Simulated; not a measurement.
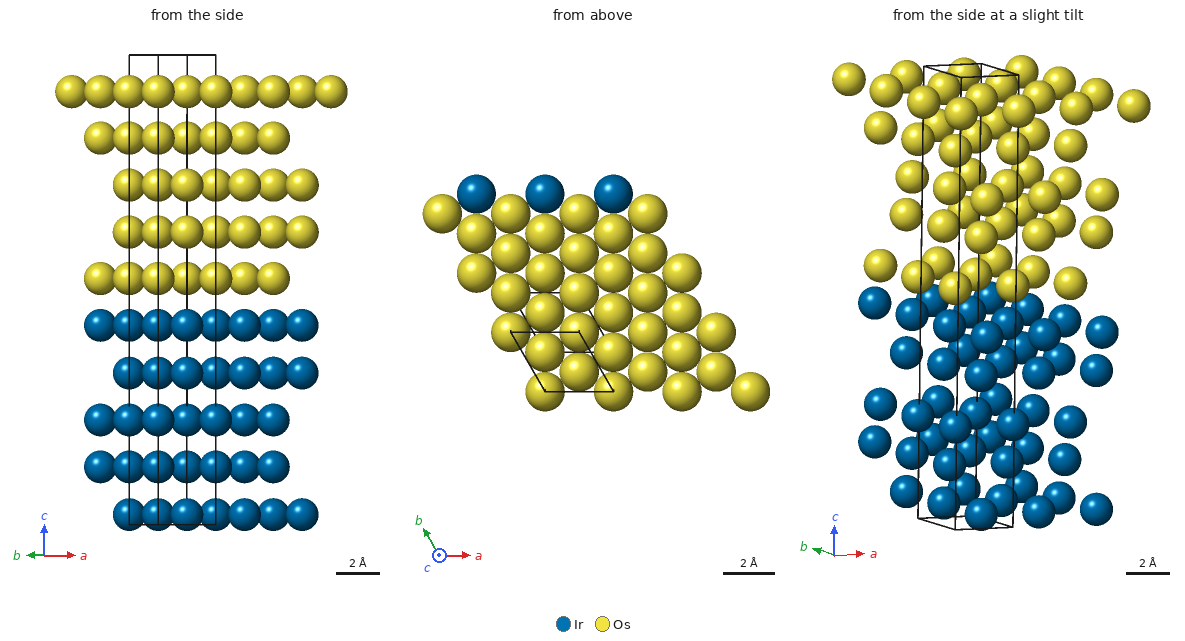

A spheres-only picture of a periodic stack of two materials, seen from the side, from above and from the side at a slight tilt; the box is the simulation cell in a reduced setting, and 3×3 cells are drawn in the plane (a layer on the cell's face shows at both ends).

Name the layers and the planes on which they meet.

Answer. Ir (1 1 1) (Fm-3m, 5 atoms) and Os (1 1 1) (Fm-3m, 5 atoms).

Give the in-plane cell and the period of the stack.

Answer. The in-plane vectors are 2.72 and 2.72 Å long, those of Ir, to which Os is strained; the stack repeats after 22.2 Å.

The atoms and the stacking vector were relaxed with DFT r2SCAN, scalar-relativistic, plane waves, PAW, the in-plane cell held. The two parents, named as they started, are listed structures, not always the stable forms, and thin layers can change their stacking on relaxation.

The r2SCAN cell relaxation behind this (10 atoms in its input) took 3 min of wall time on 4 threads of Intel Xeon Platinum 8488C (Sapphire Rapids), with a peak memory of 2 GiB. The host was shared, so the time is rough. The program was a development build.
